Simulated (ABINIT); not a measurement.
**MgI2: optical-spectrum calculation (part 1 of 2)**

The run: optical-spectrum calculation of MgI2 (P-3m1, 3 atoms in the cell). Method and program: Kohn-Sham DFT of a periodic cell, PBEsol, PseudoDojo NC SR PBEsol v0.4.1 standard, no spin polarisation (ABINIT 10.8.3).

The structure derives from an entry of the Crystallography Open Database.

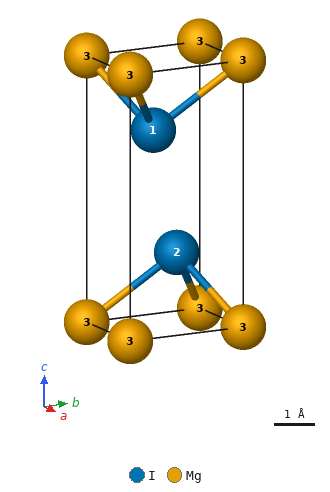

**Figure 1.** The input geometry (ball-and-stick view of the cell of the calculation, seen slightly off an axis; atoms are numbered from 1 in the order of the input). An atom can appear more than once, as a periodic image. Near neighbours in the periodic cell (some may lie outside the picture): I has 3 Mg at 2.94 Å; Mg has 6 I at 2.94 Å.

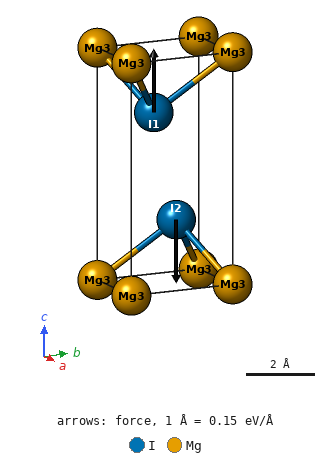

**Figure 2.** Forces on the atoms as black arrows (ball-and-stick view of the cell of the calculation, seen slightly off an axis; atoms are numbered from 1 in the order of the input). The largest act on I1, I2 (0.28 eV/Å). The geometry is not a stationary point of this energy.

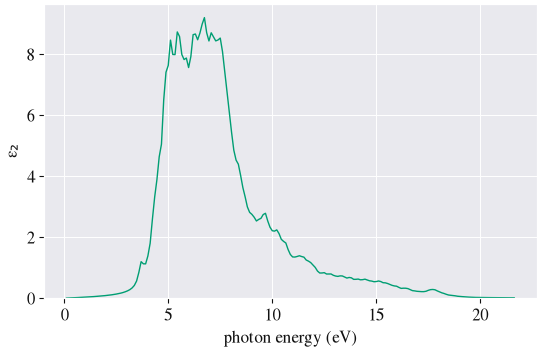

**Figure 3.** Imaginary part of the dielectric function (first component that the program prints). The highest peak, 9.2, lies at 6.75 eV.

The input that produced these results follows, with the program's output.

**Input file**
```
# Datasets
ndtset 3

# Pseudopotentials
pp_dirpath "./"
pseudos "I.upf, Mg.upf"

# Structure
acell 3*1.0 Angstrom
rprim
     4.1400000000     0.0000000000     0.0000000000
    -2.0700000000     3.5853451717     0.0000000000
     0.0000000000     0.0000000000     6.8800000000
ntypat 2
znucl 53 12
natom 3
typat 1 1 2
xred
            2/3            1/3            3/4
            1/3            2/3            1/4
            0.0            0.0            0.0

# Plane-wave basis
ecut 38.0

# k points
ngkpt 8 8 4
nshiftk 1
shiftk 0.0 0.0 0.5
istwfk *1

# Exchange and correlation
ixc -116133

# Bands and occupations
occopt 1

# SCF cycle
nstep 80
diemac 6.0

# Output
iomode 3
prteig 0
prtebands 0

# Dataset 1: ground state
nband1 12
tolvrs1 1.0e-12
prtden1 1
prtwf1 0
kptopt1 1

# Dataset 2: empty bands at fixed density
iscf2 -2
getden2 1
nband2 28
nbdbuf2 4
tolwfr2 1.0e-12
nstep2 120
prtden2 0
kptopt2 1

# Dataset 3: wave functions and velocity matrix elements in the full zone
optdriver3 8
wfk_task3 "wfk_optics_fullbz"
getwfk3 2
nband3 24
kptopt3 1
prtevk3 1
inclvkb3 2
```

**File optic.abi**
```
&FILES
 ddkfile_1 = 'runo_DS3_1_EVK.nc',
 ddkfile_2 = 'runo_DS3_2_EVK.nc',
 ddkfile_3 = 'runo_DS3_3_EVK.nc',
 wfkfile = 'runo_DS3_WFK.nc'
/
&PARAMETERS
 broadening = 0.005512,
 domega = 0.002,
 maxomega = 0.8,
 scissor = 0.000000,
 tolerance = 0.002
/
&COMPUTATIONS
 num_lin_comp = 2,
 lin_comp = 11,33,
 num_nonlin_comp = 0
/
```

Launch command:
```bash
abinit run.abi > log 2>&1
optic optic.abi > optic.log 2>&1
```

**Output**
```
.Version 10.8.3 of ABINIT
 DATASET    1 : space group P-3 m 1 (#164); Bravais hP (primitive hexag.)
================================================================================
 Values of the parameters that define the memory need for DATASET  1.
     intxc =       0    ionmov =       0      iscf =       7    lmnmax =       6
     lnmax =       6     mgfft =      75  mpssoang =       3    mqgrid =    3608
     natom =       3  nloc_mem =       1    nspden =       1   nspinor =       1
    nsppol =       1      nsym =      12    n1xccc =    2501    ntypat =       2
    occopt =       1   xclevel =       2
       mpw =        7736          nfft =      151875          nkpt =          30
================================================================================
================================================================================

 DATASET    2 : space group P-3 m 1 (#164); Bravais hP (primitive hexag.)
================================================================================
 Values of the parameters that define the memory need for DATASET  2.
     intxc =       0    ionmov =       0      iscf =      -2    lmnmax =       6
     lnmax =       6     mgfft =      75  mpssoang =       3    mqgrid =    3608
     natom =       3  nloc_mem =       1    nspden =       1   nspinor =       1
    nsppol =       1      nsym =      12    n1xccc =    2501    ntypat =       2
    occopt =       1   xclevel =       2
       mpw =        7736          nfft =      151875          nkpt =          30
================================================================================
================================================================================

 DATASET    3 : space group P-3 m 1 (#164); Bravais hP (primitive hexag.)
================================================================================
 Values of the parameters that define the memory need for DATASET  3.
     intxc =       0    ionmov =       0      iscf =       7    lmnmax =       6
     lnmax =       6     mgfft =      75  mpssoang =       3    mqgrid =    3608
     natom =       3  nloc_mem =       1    nspden =       1   nspinor =       1
    nsppol =       1      nsym =      12    n1xccc =    2501    ntypat =       2
    occopt =       1   xclevel =       2
       mpw =        7736          nfft =      151875          nkpt =          30
================================================================================
================================================================================

--------------------------------------------------------------------------------
------------- Echo of variables that govern the present computation ------------
--------------------------------------------------------------------------------
 -outvars: echo values of preprocessed input variables --------
            acell      1.8897261259E+00  1.8897261259E+00  1.8897261259E+00 Bohr
              amu      1.26904470E+02  2.43050000E+01
           diemac      6.00000000E+00
             ecut      3.80000000E+01 Hartree
           getden1          0
           getden2          1
           getden3          0
           getwfk1          0
           getwfk2          0
           getwfk3          2
             iscf1          7
             iscf2         -2
             iscf3          7
              ixc     -116133
           jdtset        1    2    3
         kptrlatt        8    0    0      0    8    0      0    0    4
          kptrlen      5.20052630E+01
            natom           3
            nband1         12
            nband2         28
            nband3         24
           nbdbuf1          0
           nbdbuf2          4
           nbdbuf3          0
           ndtset           3
            ngfft          45      45      75
             nkpt          30
            nstep1         80
            nstep2        120
            nstep3         80
             nsym          12
           ntypat           2
        optdriver1          0
        optdriver2          0
        optdriver3          8
           prtden1          1
           prtden2          0
           prtden3          1
        prtebands           0
           prteig           0
           prtevk1          0
           prtevk2          0
           prtevk3          1
            prtwf1          0
            prtwf2          1
            prtwf3          1
            rprim      4.1400000000E+00  0.0000000000E+00  0.0000000000E+00
                      -2.0700000000E+00  3.5853451717E+00  0.0000000000E+00
                       0.0000000000E+00  0.0000000000E+00  6.8800000000E+00
           shiftk      0.00000000E+00  0.00000000E+00  5.00000000E-01
          spgroup         164
           tolvrs1     1.00000000E-12
           tolvrs2     0.00000000E+00
           tolvrs3     0.00000000E+00
           tolwfr1     0.00000000E+00
           tolwfr2     1.00000000E-12
           tolwfr3     0.00000000E+00
            typat      1  1  2
         wfk_task1          0
         wfk_task2          0
         wfk_task3          7
           xangst      2.0700000000E+00  1.1951150572E+00  5.1600000000E+00
                       6.9142976050E-18  2.3902301145E+00  1.7200000000E+00
                       0.0000000000E+00  0.0000000000E+00  0.0000000000E+00
            xcart      3.9117330806E+00  2.2584401471E+00  9.7509868097E+00
                       1.3066128826E-17  4.5168802942E+00  3.2503289366E+00
                       0.0000000000E+00  0.0000000000E+00  0.0000000000E+00
             xred      6.6666666667E-01  3.3333333333E-01  7.5000000000E-01
                       3.3333333333E-01  6.6666666667E-01  2.5000000000E-01
                       0.0000000000E+00  0.0000000000E+00  0.0000000000E+00
            znucl       53.00000   12.00000

================================================================================

 chkinp: Checking input parameters for consistency, jdtset=   1.

 chkinp: Checking input parameters for consistency, jdtset=   2.

 chkinp: Checking input parameters for consistency, jdtset=   3.

================================================================================
== DATASET  1 ==================================================================

--- !DatasetInfo
iteration_state: {dtset: 1, }
dimensions: {natom: 3, nkpt: 30, mband: 12, nsppol: 1, nspinor: 1, nspden: 1, mpw: 7736, }
cutoff_energies: {ecut:  38.0, pawecutdg:  -1.0, }
electrons: {nelect:   2.40000000E+01, charge:   0.00000000E+00, occopt:   1.00000000E+00, tsmear:   1.00000000E-02, }
meta: {optdriver: 0, ionmov: 0, optcell: 0, iscf: 7, paral_kgb: 0, }
...

 Real(R)+Recip(G) space primitive vectors, cartesian coordinates (Bohr,Bohr^-1):
 R(1)=  7.8234662  0.0000000  0.0000000  G(1)=  0.1278206  0.0737972  0.0000000
 R(2)= -3.9117331  6.7753204  0.0000000  G(2)=  0.0000000  0.1475945  0.0000000
 R(3)=  0.0000000  0.0000000 13.0013157  G(3)=  0.0000000  0.0000000  0.0769153
 Unit cell volume ucvol=  6.8915412E+02 bohr^3
 Angles (23,13,12)=  9.00000000E+01  9.00000000E+01  1.20000000E+02 degrees

 getcut: wavevector=  0.0000  0.0000  0.0000  ngfft=  45  45  75
         ecut(hartree)=     38.000   => boxcut(ratio)=   2.02673

--- Pseudopotential description ------------------------------------------------
- pspini: atom type   1  psp file is ./I.upf
  53.00000   7.00000  180301                  znucl, zion, pspdat
12 -116133 2 -1 1182                          pspcod,pspxc,lmax,lloc,mmax
     nproj     2     2     2

- pspini: atom type   2  psp file is ./Mg.upf
  12.00000  10.00000  180301                  znucl, zion, pspdat
12 -116133 1 -1 1510                          pspcod,pspxc,lmax,lloc,mmax
     nproj     2     2     0

   1.09120889E+03                                ecore*ucvol(ha*bohr**3)
--------------------------------------------------------------------------------

================================================================================

--- !BeginCycle
iteration_state: {dtset: 1, }
solver: {iscf: 7, nstep: 80, nline: 4, wfoptalg: 0, }
tolerances: {tolvrs: 1.00E-12, }
...

     iter   Etot(hartree)      deltaE(h)  residm     vres2
 ETOT  1  -85.250611856543    -8.525E+01 8.334E-01 7.172E+01
 ETOT  2  -85.324471060195    -7.386E-02 1.986E-06 4.033E+00
 ETOT  3  -85.324773126032    -3.021E-04 4.840E-06 3.280E-01
 ETOT  4  -85.324787699723    -1.457E-05 2.422E-07 1.299E-02
 ETOT  5  -85.324788415609    -7.159E-07 1.739E-08 1.157E-03
 ETOT  6  -85.324788449708    -3.410E-08 3.865E-10 3.189E-05
 ETOT  7  -85.324788451077    -1.369E-09 3.507E-11 6.500E-06
 ETOT  8  -85.324788451387    -3.098E-10 5.520E-12 1.455E-07
 ETOT  9  -85.324788451417    -3.001E-11 3.490E-13 1.002E-08
 ETOT 10  -85.324788451415     2.146E-12 4.128E-15 7.043E-11
 ETOT 11  -85.324788451413     2.146E-12 6.556E-17 1.571E-12
 ETOT 12  -85.324788451420    -7.191E-12 4.799E-19 2.895E-14
```

Timing: the ABINIT run behind this (3 atoms in its input) took 3.9 min on one thread of Arm Neoverse V2. The host was shared with other jobs.
